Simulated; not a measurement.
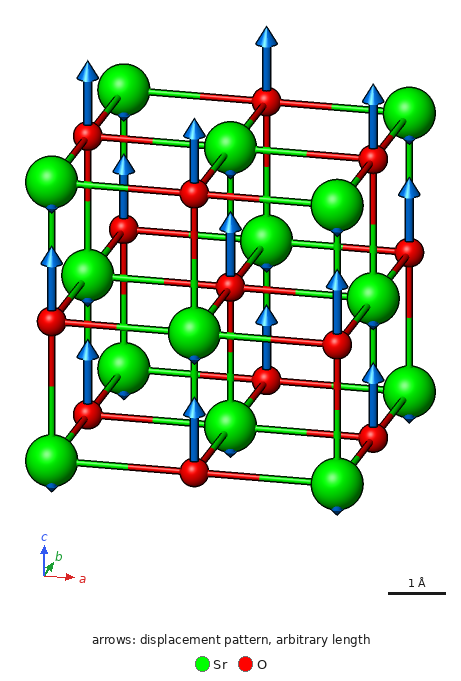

The lowest optical mode of solid SrO relaxed at −1 GPa, space group Fm-3m (No. 225), at the zone centre. The blue arrows are the displacements of the atoms (eigenvector over the root of the mass), of arbitrary overall length and sign. The picture is a ball-and-stick view of the conventional cell (4 times the calculation's cell), seen slightly off an axis. Lengths and directions refer to the drawn axes.

Level of theory: DFT PBE, scalar-relativistic, plane waves, PAW.

Input file:
```yaml
crystal:
  lattice:
    - [0.0, 2.6080418348, 2.6080418348]
    - [2.6080418348, 0.0, 2.6080418348]
    - [2.6080418348, 2.6080418348, 0.0]
  atoms:
    - { symbol: Sr, position: [0.0, 0.0, 0.0] }
    - { symbol: O, position: [0.5, 0.5, 0.5] }
basis:
  ecutwfc: 420
kpoints:
  mp_grid: { grid: [8, 8, 8] }
hamiltonian:
  xc: pbe
scf:
  occupations: { method: fixed }
output:
  eigenvalues: true
phonons:
  method: dfpt
  dielectric: true
  rigid_motions: translations
  eigenvectors: true
```

Run as
```bash
dft run input.yaml --threads 1 --pin off --max-ram 1228MiB --backend cpu --events-out ev --progress --plain --runs-dir out
```

Frequencies are those without the non-analytic (LO–TO) term.

Is the structure stable against all modes at this point?

Yes: this softest mode has a real frequency, and so have all others here. That speaks for this wave vector alone: the rest of the zone isn't judged here. This is the T₁u mode (triply degenerate; one member of the set is drawn) at 182 cm⁻¹, the only optical level, infrared-active by symmetry. The O sublattice moves against the Sr sublattice, along c; it stretches short O–Sr bonds (2.61 Å); the kinetic energy is shared as O 85 %, Sr 15 %. Its infrared intensity is 30 (D/Å)²/amu for the set. The value is the transverse one; the longitudinal partner lies at 440 cm⁻¹.

Cost: the PBE phonon run behind this took 28 s (wall time) on one thread of Arm Neoverse V2, with a peak memory of 0.4 GiB. The host was shared, and the program was a development build.
